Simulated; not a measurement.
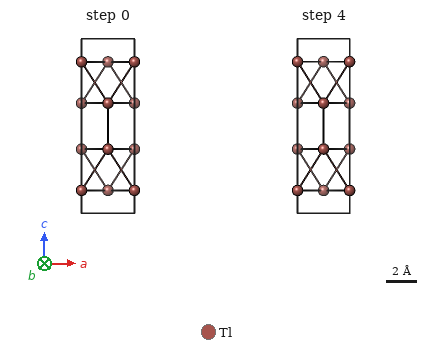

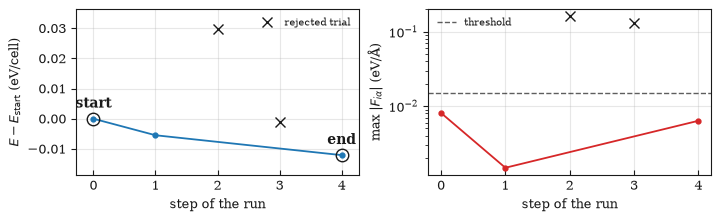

First and last geometry of a relaxation of crystalline Tl (set up in Fmmm), with the history of the run. Style: ball-and-stick. Shown: the cell of the calculation, reduced to other axes, along the b axis. Lengths and directions refer to the drawn axes.

Case: 8 of 8 Ga sites taken by Tl, cell and atoms relaxed.

These are results of DFT PBEsol, scalar-relativistic, plane waves, PAW, not measurements.

Input file:
```yaml
crystal:
  lattice:
    - [5.4760694207, 0.0, 0.0]
    - [0.0, 0.0, 3.6072219288]
    - [0.0, -11.8994539941, 0.0]
  atoms:
    - { symbol: Tl, position: [0.5, 0.4999753103, 0.1318496126] }
    - { symbol: Tl, position: [0.0, 0.4999753103, 0.6318496126] }
    - { symbol: Tl, position: [0.5, 0.9999753103, 0.3681503874] }
    - { symbol: Tl, position: [0.0, 0.9999753103, 0.8681503874] }
    - { symbol: Tl, position: [0.5, 0.5000246897, 0.8681503874] }
    - { symbol: Tl, position: [0.0, 0.5000246897, 0.3681503874] }
    - { symbol: Tl, position: [0.5, 2.46897e-05, 0.6318496126] }
    - { symbol: Tl, position: [0.0, 2.46897e-05, 0.1318496126] }
basis:
  ecutwfc: 420
kpoints:
  mp_grid: { grid: [8, 10, 4] }
hamiltonian:
  xc: pbesol
scf:
  occupations: { method: gaussian, width: 0.1 }
output:
  forces: true
  stress: true
  eigenvalues: true
relax:
  adjacent_minimum: "off"
  f_tol: 0.015
  max_steps: 60
  cell: { stress_tol: 0.15 }
```

Run as
```bash
dft run input.yaml --threads 1 --pin off --max-ram 2560MiB --backend cpu --events-out ev --progress --plain --runs-dir out
```

Question: Did the run converge, and what did it change?

Answer: The run was cut off at its time limit before the program reported convergence, but its last step already meets the force threshold: the largest component is 0.0063 eV/Å against 0.015 eV/Å. The pressure is within 0.05 GPa of its target. After 2 accepted moves (4 points after the start) the energy has fallen by 12.1 meV per cell of the calculation. The largest force component goes from 0.0081 to 0.0063 eV/Å. Pressure: 0.04 GPa at the start and −0.05 GPa at the end. The line search rejected the trial steps at points 2, 3 of the run, counted from 0. The largest moves relative to the cell, 0.005 Å, are those of 8 atoms (Tl1, Tl2, Tl3, Tl4 and others). Tl7 goes along +c. The drawn cell changes at constant volume: a 3.607 → 3.547 Å (−1.7 %), b 5.476 → 5.565 Å (+1.6 %), c 11.899 → 11.908 Å (+0.1 %). Near-neighbour distances that change, for instance: Tl1–Tl8 3.279 → 3.300 Å, Tl1–Tl5 3.138 → 3.131 Å, Tl1–Tl3 3.341 → 3.334 Å. The space group stays Fmmm (No. 69). The run took 6.2 min on 1 thread of Intel(R) Xeon(R) Platinum 8259CL CPU @ 2.50GHz (Skylake/Cascade Lake) (shared host), peak memory 1.1 GiB.
